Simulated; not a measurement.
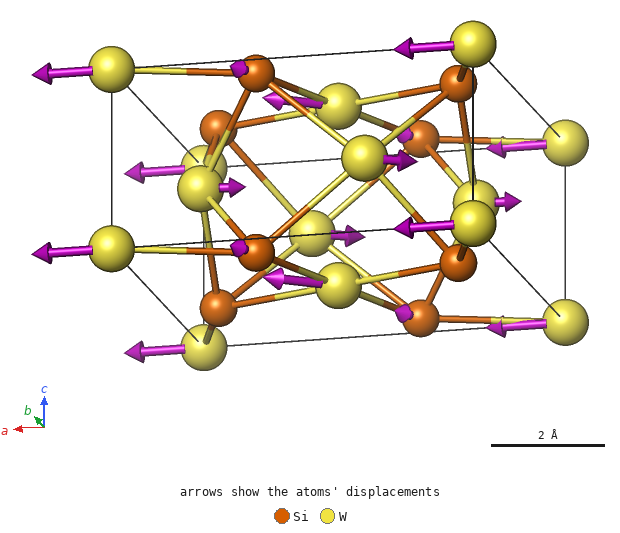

One vibrational mode of crystalline Si2W3 at the zone centre. The purple arrows are the displacements of the atoms (eigenvector over the root of the mass), of arbitrary overall length and sign. The picture is a ball-and-stick view of the cell of the calculation, seen from a free direction.

Level of theory: DFT PBE, scalar-relativistic, plane waves, PAW. Set-up: plane-wave cutoff 420 eV; k-point mesh 6 × 6 × 12; occupations gaussian; smearing width 0.15 eV; no spin polarisation.

Give the symmetry, activity and frequency of this mode.

This is the E_u mode (doubly degenerate; one member of the set is drawn) at 125 cm⁻¹, optical level 8 of 20, counted from below, infrared-active by symmetry. The kinetic energy is shared as W 98 %, Si 2 %. In this calculation the crystal has no gap, so free carriers would screen its infrared response.

The PBE phonon run behind this took 11 min of wall time on 2 threads of Intel Xeon at 2.5 GHz (Skylake/Cascade Lake), with a peak memory of 1.2 GiB. The host was shared, and the program was a development build.
